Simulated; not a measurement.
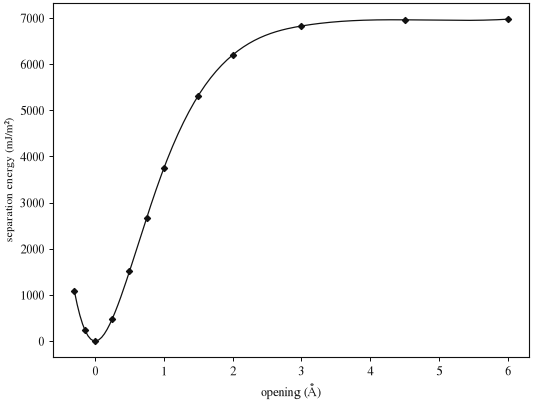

The plot gives the computed separation energy against opening for Mo₂N, space group R-3m (No. 166).

Structure:
```xyz
9
Lattice="-1.4403 -2.4946 0.0000 1.4403 -2.4946 0.0000 0.0000 0.0000 14.9725" Properties=species:S:1:pos:R:3 pbc="T T T"
Mo   -1.4403   -2.4946    1.1406
Mo    0.0000   -1.6631    6.1315
Mo    0.0000   -3.3262   11.1223
Mo    0.0000   -4.9893    8.8415
Mo    0.0000   -1.6631   13.8324
Mo    0.0000   -3.3262    3.8507
N     0.0000   -4.9893   12.4773
N     0.0000   -1.6631    2.4957
N     0.0000   -3.3262    7.4865
```

Method: rigid opening of a crystal across a plane by lengthening cell vector c along the normal, one cut a cell, unrelaxed, by plane-wave density functional theory with PAW datasets, free energies less that of the undisturbed cell; scalar-relativistic. Level: r2SCAN, no spin polarisation.

wave cutoff 500 eV; k mesh 18×18×3; occupations Gaussian; smearing width 0.15 eV; k shift (0, 0, 0) (mesh steps); start relaxed; height of the cut 0 (fraction of cell vector c).

What work of separation does the curve reach?

The energy levels off at about 6970 mJ/m², the work of separating the two rigid halves, or 3490 mJ/m² for each new face on average.

Is the starting structure at a minimum along this coordinate?

Yes: the energy rises on both sides of the starting structure, which is therefore a minimum along this path.

Limits of the calculation: no spin polarisation, a magnetic state may lie lower.

Timing: 12 of the runs behind this (r2SCAN single point; inputs of 9 atoms) took 19 to 32 s of wall time each (median 23 s), on 2 threads of Intel Xeon 6975P-C (Granite Rapids). Launch command: `dft run input.yaml --threads 2 --pin off --max-ram 5120MiB --backend cpu --events-out ev --progress --plain --runs-dir out`. The hosts were shared, so the times are rough. The program was a development build.
